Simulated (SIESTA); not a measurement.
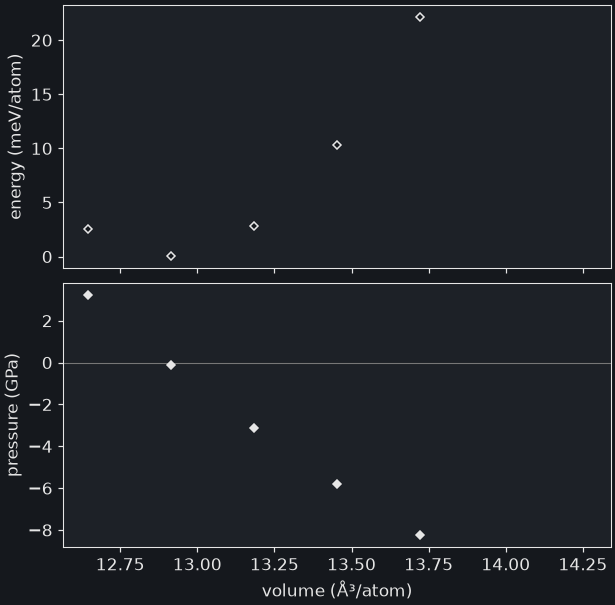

Plotted: energy and pressure against volume for Al₂O₃, space group P-6m2 (No. 187).

Starting cell:
```yaml
crystal:
  lattice:
    - [2.88432, 0.00000, 0.00000]
    - [-1.44216, 2.49790, 0.00000]
    - [0.00000, 0.00000, 9.33675]
  atoms:
    - { symbol: Al, position: [0.00000, 0.00000, 0.85001] }
    - { symbol: Al, position: [0.00000, 0.00000, 0.14999] }
    - { symbol: O, position: [0.33333, 0.66667, 0.77768] }
    - { symbol: O, position: [0.66667, 0.33333, 0.00000] }
    - { symbol: O, position: [0.33333, 0.66667, 0.22232] }
```

How it was computed, with SIESTA 5.4.2: DFT in numerical atomic orbitals with pseudopotentials, no spin polarisation; energies at scaled volumes of the given cell, shape and fractions fixed, counted from the fit's minimum, third-order Birch-Murnaghan fit. Level: LDA.

k mesh 8×8×2; occupations Fermi–Dirac; smearing width 0.05 eV; potentials PseudoDojo 0.4 standard, converted to PSML, two zetas on semicore shells; program settings basis DZP, mesh cutoff 800 Ry.

The points at volume 13.99 Å³/atom and 14.26 Å³/atom are left out of the plot. What values does the calculation give there?

```json
{"volume (Å³/atom)": "13.99", "energy (meV/atom)": "37.87", "pressure (GPa)": "-10.39"}
{"volume (Å³/atom)": "14.26", "energy (meV/atom)": "57.02", "pressure (GPa)": "-12.34"}
```

Caveats: mulliken charges of long orbitals; shape and atomic fractions are frozen while scaling, which makes layered, chain and framework solids too stiff.

The LDA equation of state behind this (5 atoms in its input) took 18 min of wall time on one thread of Arm Neoverse V1. The host was shared, so the time is rough.
